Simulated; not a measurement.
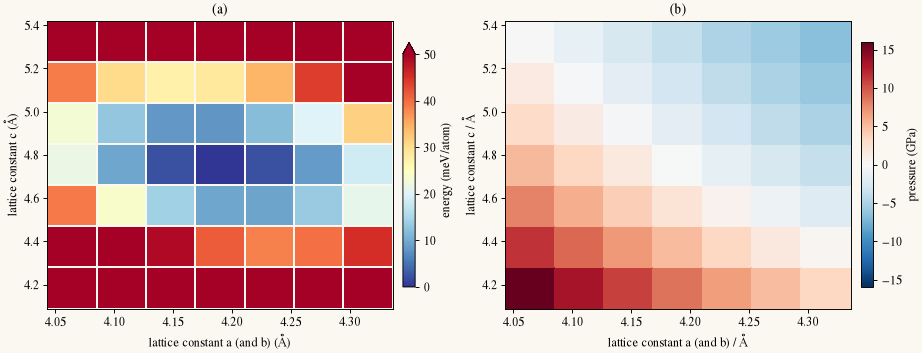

SrAlGeH (P3m1, No. 156; 4 atoms in the cell). The energy is mapped over the lattice constants a and c of the conventional cell. The first coordinate is: lattice constant a (and b); the second: lattice constant c. Nothing is relaxed (fractional coordinates fixed). The grid has 7 × 7 points. All energies are given in meV/atom relative to the lowest grid point. The calculation used DFT LDA, scalar-relativistic, plane waves, PAW. Settings: cutoff 520 eV, k-mesh 9×9×8 in the order of the run's cell vectors, gaussian smearing 0.05 eV, no spin polarisation.

Panel (a) is the energy and panel (b) the computed pressure on the same grid.

Drawn: one coloured cell a grid point, one colour for all values above the top of the scale.

**How does the pressure vary over the map, and what is it at the lowest grid point?**

It runs from −6.7 GPa at lattice constant a (and b) = 4.316 Å, lattice constant c = 5.326 Å to 15.9 GPa at lattice constant a (and b) = 4.064 Å, lattice constant c = 4.185 Å. At the lowest grid point, lattice constant a (and b) = 4.190 Å, lattice constant c = 4.755 Å, it is 0.0 GPa.

```tsv
lattice constant c ↓, lattice constant a (and b) →	4.064	4.106	4.148	4.190	4.232	4.274	4.316
5.326	0.1	−1.3	−2.7	−3.8	−4.9	−5.8	−6.7
5.136	1.4	−0.2	−1.6	−2.9	−4.1	−5.1	−6.0
4.946	3.1	1.3	−0.3	−1.7	−2.9	−4.1	−5.1
4.755	5.2	3.3	1.6	0.0	−1.4	−2.7	−3.8
4.565	8.0	5.8	3.9	2.2	0.6	−0.8	−2.0
4.375	11.5	9.1	7.0	5.0	3.3	1.7	0.3
4.185	15.9	13.3	10.9	8.7	6.7	4.9	3.3
```

Timing: the run behind this (4 atoms in its input) took 24 min (wall time) on one thread of Arm Neoverse N1. Launch command: `dft run input.yaml --threads 1 --pin off --max-ram 2048MiB --backend cpu --events-out ev --progress --plain --runs-dir out`. The host was shared with other jobs. The program was a development build.
